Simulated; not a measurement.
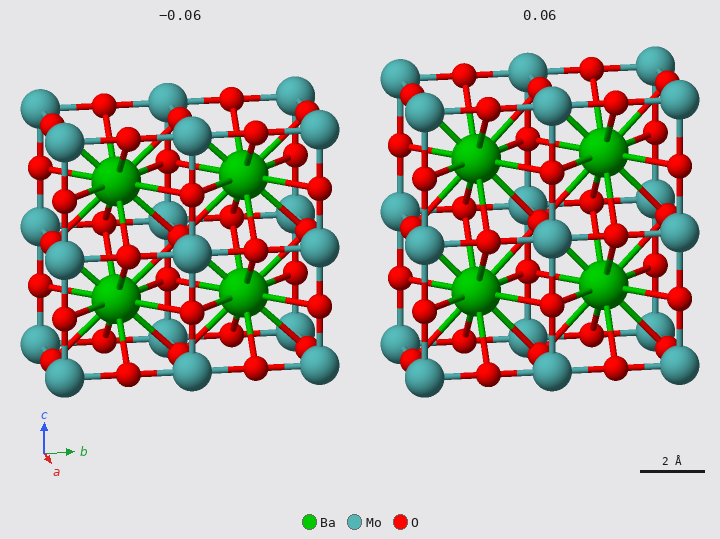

Solid BaMoO₃ (set up in Pm-3m), under strain along c alone (the other axes held, atoms fixed by symmetry), with energies (extrapolated to zero smearing) counted from the relaxed crystal, which is the row at zero. The picture shows the first and the last member. A ball-and-stick model of the cell of the calculation, repeated 1 × 2 × 2 with one cell outlined, seen slightly off an axis.

Computed with an electronic-structure code: DFT PBE, scalar-relativistic, plane waves, PAW. Set-up: plane-wave cutoff 420 eV; k-point mesh 10 × 10 × 10; occupations gaussian; smearing width 0.1 eV; no spin polarisation.

| strain | energy (meV/atom) | a (Å) | c (Å) |
| --- | --- | --- | --- |
| −0.06 | 53.27 | 4.060 | 3.816 |
| −0.04 | 21.11 | 4.060 | 3.897 |
| −0.02 | 4.86 | 4.060 | 3.978 |
| 0.0 | 0.00 | 4.060 | 4.060 |
| 0.02 | ? | ? | ? |
| 0.04 | 16.66 | 4.060 | 4.222 |
| 0.06 | 35.51 | 4.060 | 4.303 |

> Fill in the missing row.

A parabola through three neighbouring rows (0.0, 0.04, 0.06) gives, with Lagrange weights, (0.3333)(0.00) + (1.0000)(16.66) + (−0.3333)(35.51) = 4.82 meV/atom. The calculation gives 4.31 meV/atom (a = 4.060 Å, c = 4.141 Å). The estimate is 0.51 meV/atom too high. From the first member to the last: Mo–O 1.908 → 2.152 Å, Ba–O 2.786 → 2.958 Å, Ba–Mo 3.447 → 3.587 Å.

The whole series:

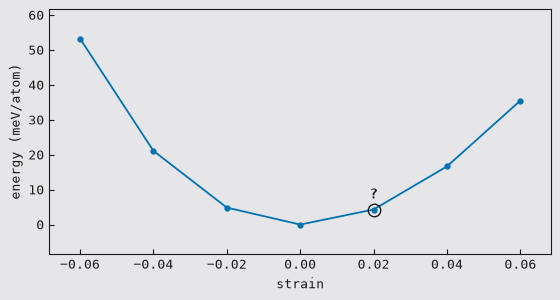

Cost: 7 of the runs behind this (PBE single point; inputs of 5 atoms) took 9.2 to 20 s of wall time each (median 16 s), on one thread of Intel Xeon Platinum 8259CL (Skylake/Cascade Lake). Launch command: `dft run input.yaml --threads 1 --pin off --max-ram 2560MiB --backend cpu --events-out ev --progress --plain --runs-dir out`. The hosts were shared, so the times are rough. The program was a development build.
